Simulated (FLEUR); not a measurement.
**A series of single points on AlN**

System: AlN (F-43m, 2 atoms in the cell).
Method: Kohn-Sham DFT of a periodic cell, PBE, all-electron, no spin polarisation (FLEUR MaX-R8.1 (patched build s14)).

The 7 runs differ only in the geometry, by an even scaling of the cell at fixed fractional positions. The structure derives from a Materials Project entry.

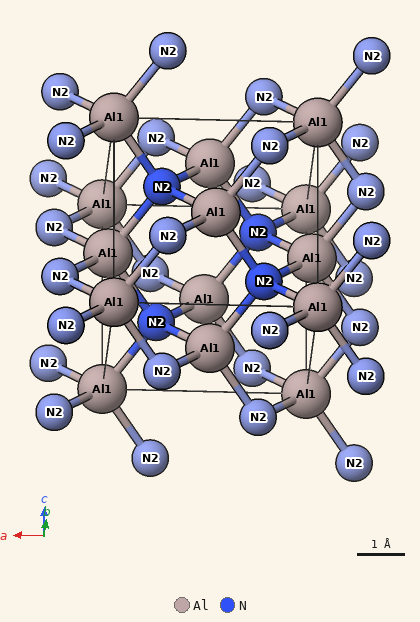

Figure 1. The structure of run 4 (ball-and-stick view of the cell 4 times as large as that of the calculation, set on its symmetry axes, seen at an oblique angle; neighbours outside the cell are drawn fainter; atoms are numbered from 1 in the order of the input).

**Input of run 4**
```
<?xml version="1.0" encoding="UTF-8" standalone="no"?>
<fleurInput fleurInputVersion="0.39">
   <comment>
      AlN                                                                                                 
   </comment>
   <calculationSetup>
      <cutoffs Kmax="4.83" Gmax="15.0" GmaxXC="15.0" numbands="0"/>
      <scfLoop itmax="60" minDistance="0.00001" maxIterBroyd="15" imix="Anderson" alpha="0.05" precondParam="0.0" spinf="2.0"/>
      <coreElectrons ctail="T" frcor="F" kcrel="0" coretail_lmax="0"/>
      <xcFunctional name="pbe" relativisticCorrections="F"/>
      <magnetism jspins="1"/>
      <soc l_soc="F" theta="0.0" phi="0.0" spav="F"/>
      <expertModes spex="0" secvar="F"/>
      <geometryOptimization l_f="T" forcealpha="1.0" forcemix="BFGS" epsdisp="0.0005" epsforce="0.0002"/>
      <ldaU l_linMix="F" mixParam="0.05" spinf="1.0"/>
   </calculationSetup>
   <cell>
      <bzIntegration valenceElectrons="16.0" mode="hist" fermiSmearingEnergy="0.00183747">
         <kPointListSelection listName="default-1"/>
         <!-- k-points included here -->
         <xi:include xmlns:xi="http://www.w3.org/2001/XInclude" href="kpts.xml"> </xi:include>
      </bzIntegration>
      <!-- symmetry operations included here -->
      <xi:include xmlns:xi="http://www.w3.org/2001/XInclude" href="sym.xml"> </xi:include>
      <bulkLattice scale="1.0">
         <bravaisMatrix>
            <row-1>    0.0000000000000000     4.1271496855342669     4.1271496855342669</row-1>
            <row-2>    4.1271496855342669     0.0000000000000000     4.1271496855342669</row-2>
            <row-3>    4.1271496855342669     4.1271496855342669     0.0000000000000000</row-3>
         </bravaisMatrix>
      </bulkLattice>
   </cell>
   <atomSpecies>
      <species name="Aluminum (Al)" element="Al" atomicNumber="13">
         <mtSphere radius="1.72" gridPoints="585" logIncrement="0.019"/>
         <atomicCutoffs lmax="8" lnonsphr="6"/>
         <electronConfig flipSpins="F">
            <coreConfig>(1s1/2)</coreConfig>
            <valenceConfig>(2s1/2) (2p1/2) (2p3/2) (3s1/2) (3p1/2) (3p3/2)</valenceConfig>
            <stateOccupation state="(3p1/2)" spinUp="0.166667" spinDown="0.166667"/>
            <stateOccupation state="(3p3/2)" spinUp="0.333333" spinDown="0.333333"/>
         </electronConfig>
         <energyParameters s="3" p="3" d="3" f="4"/>
         <lo type="SCLO" l="0" n="2" eDeriv="0"/>
         <lo type="SCLO" l="1" n="2" eDeriv="0"/>
         <lo type="SCLO" l="2" n="3" eDeriv="2"/>
         <lo type="SCLO" l="3" n="4" eDeriv="2"/>
      </species>
      <species name="Nitrogen (N)" element="N" atomicNumber="7">
         <mtSphere radius="1.49" gridPoints="509" logIncrement="0.021"/>
         <atomicCutoffs lmax="8" lnonsphr="6"/>
         <electronConfig flipSpins="F">
            <coreConfig>(1s1/2)</coreConfig>
            <valenceConfig>(2s1/2) (2p1/2) (2p3/2)</valenceConfig>
            <stateOccupation state="(2p1/2)" spinUp="0.500000" spinDown="0.500000"/>
            <stateOccupation state="(2p3/2)" spinUp="1.000000" spinDown="1.000000"/>
         </electronConfig>
         <energyParameters s="2" p="2" d="3" f="4"/>
         <lo type="SCLO" l="0" n="2" eDeriv="2"/>
         <lo type="SCLO" l="1" n="2" eDeriv="2"/>
         <lo type="SCLO" l="2" n="3" eDeriv="2"/>
      </species>
   </atomSpecies>
   <atomGroups>
      <atomGroup species="Aluminum (Al)">
         <relPos label="                   1">.0000000000 .0000000000 .0000000000</relPos>
         <force calculate="T" relaxXYZ="TTT"/>
      </atomGroup>
      <atomGroup species="Nitrogen (N)">
         <relPos label="                   2">1.000/4.000 1.000/4.000 1.000/4.000</relPos>
         <force calculate="T" relaxXYZ="TTT"/>
      </atomGroup>
   </atomGroups>
   <output dos="F" band="F" slice="F">
      <checks vchk="F" cdinf="F"/>
      <bandDOS minEnergy="-.5*Htr" maxEnergy="0.5*Htr" sigma="0.015" storeEVData="T"/>
      <vacuumDOS vacdos="F" integ="F" star="F" nstars="0" locx1="0.0" locy1="0.0" locx2="0.0" locy2="0.0" nstm="0" tworkf="0.0"/>
      <unfoldingBand unfoldBand="F" supercellX="1" supercellY="1" supercellZ="1"/>
      <plotting iplot="0" polar="F">
         <plot TwoD="T" vec1="  1.0  0.0  0.0" vec2="  0.0  1.0  0.0" vec3="  0.0  0.0  1.0" zero="  0.0  0.0  0.0" file="plot"/>
      </plotting>
      <chargeDensitySlicing numkpt="0" minEigenval="0.0" maxEigenval="0.0" nnne="0" pallst="F"/>
      <specialOutput eonly="F"/>
      <magneticCircularDichroism mcd="F" energyLo="-10.0" energyUp="0.0"/>
   </output>
  <!-- We include the file relax.xml here to enable relaxations (see documentation) -->
  <xi:include xmlns:xi="http://www.w3.org/2001/XInclude" href="relax.xml"> <xi:fallback/> </xi:include>
</fleurInput>
```

Command:
```bash
inpgen -f crystal.txt -profile fastHighL; fleur
```

Run 6 has the same physical settings and fractional positions; its lattice vectors (Å) are:
```
   0.000000    2.212734    2.212734
   2.212734    0.000000    2.212734
   2.212734    2.212734    0.000000
```

**Results, with one run withheld**

```tsv
run	volume per atom (Å³)	free energy per atom, from the lowest run given (meV)	gap on the mesh (eV)
1	9.792	49.49	3.35
2	10.001	27.68	3.34
3	10.209	12.52	3.33
4	10.417	3.50	3.32
5	10.626	0.00	3.31
6	10.834	?	?
7	11.042	7.32	3.29
```

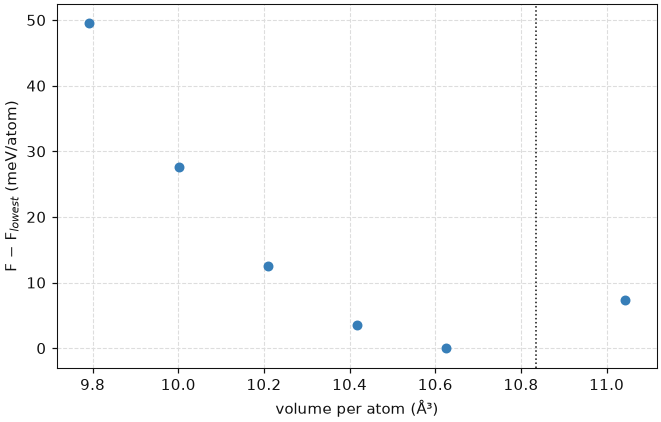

Figure 2. Free energy per atom of the runs given; the dotted line marks run 6.

Fit the runs given and predict run 6.

A cubic polynomial in V^(−2/3) (the Birch–Murnaghan form), fitted to the 6 runs given, misses them by at most 0.05 meV per atom. With x = V^(−2/3) − 0.21077 Å⁻², it reads F = 6.424 + 2976.1 x + 3.3804e+05 x² + 24913 x³ (meV per atom). At run 6 it gives 1.40 meV per atom, and the run itself gives 1.39. The fit has its minimum at 10.667 Å³ per atom, where V d²F/dV² gives 192 GPa: the bulk modulus at this level, since symmetry fixes the shape and the positions. The gap on the mesh goes, without turning, from 3.35 eV in run 1 to 3.29 eV in run 7; run 6 has 3.30 eV. These are gaps of this functional on this mesh, which can miss the band edges; they aren't the measured gap.

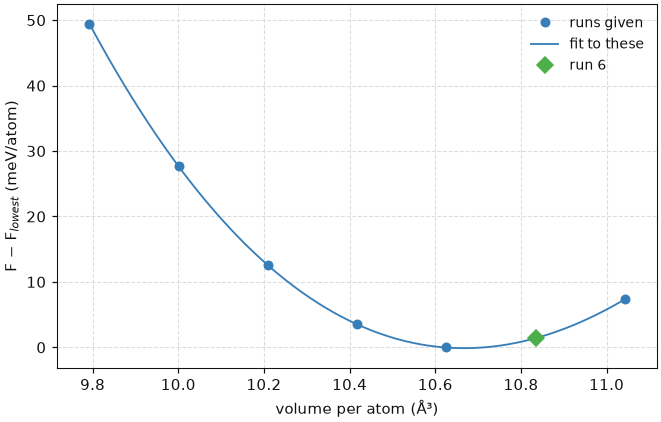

Figure 3. The fit and the withheld run.

**Output (run 6)**
```
Welcome to FLEUR        (www.flapw.de)
      MaX-Release 8.1          (www.max-centre.eu)

 ========== k-point set info ==========
 Selected k-point list: default-1
 k-point list type: mesh
 10 x 10 x 10
 Number of k points: 47

 ------------Calculation Setup---------------------------
 Number of OMP-threads    :            1
 Number of basis functions:          347
 Approximate size of matrices (H+S) per k-point:         0.004 GB
 --------------------------------------------------------

 Iteration:     1   Distance:      26.86915800 me/bohr^3

 Iteration:     2   Distance:      23.19860217 me/bohr^3

 Iteration:     3   Distance:       7.95393742 me/bohr^3

 Iteration:     4   Distance:       4.83588139 me/bohr^3

 Iteration:     5   Distance:       0.73714835 me/bohr^3

 Iteration:     6   Distance:       0.71330993 me/bohr^3

 Iteration:     7   Distance:       0.16506250 me/bohr^3

 Iteration:     8   Distance:       0.15122220 me/bohr^3

 Iteration:     9   Distance:       0.02984198 me/bohr^3

 Iteration:    10   Distance:       0.00538655 me/bohr^3

 Iteration:    11   Distance:       0.00178481 me/bohr^3

 Iteration:    12   Distance:       0.00005215 me/bohr^3

 Iteration:    13   Distance:       0.00003128 me/bohr^3

 Iteration:    14   Distance:       0.00000958 me/bohr^3

 ********************************************************************
 Run finished successfully
 Stop message:
   all done
 ********************************************************************
```

Wall time of the runs with 2 atoms in the input: PBE equation of state (6 runs), 16 to 21 s each; PBE single point, 23 s. They ran on one thread of Intel Xeon 6975P-C (Granite Rapids). The times give a sense of scale, and aren't a controlled comparison. The hosts were shared, so the times are rough.
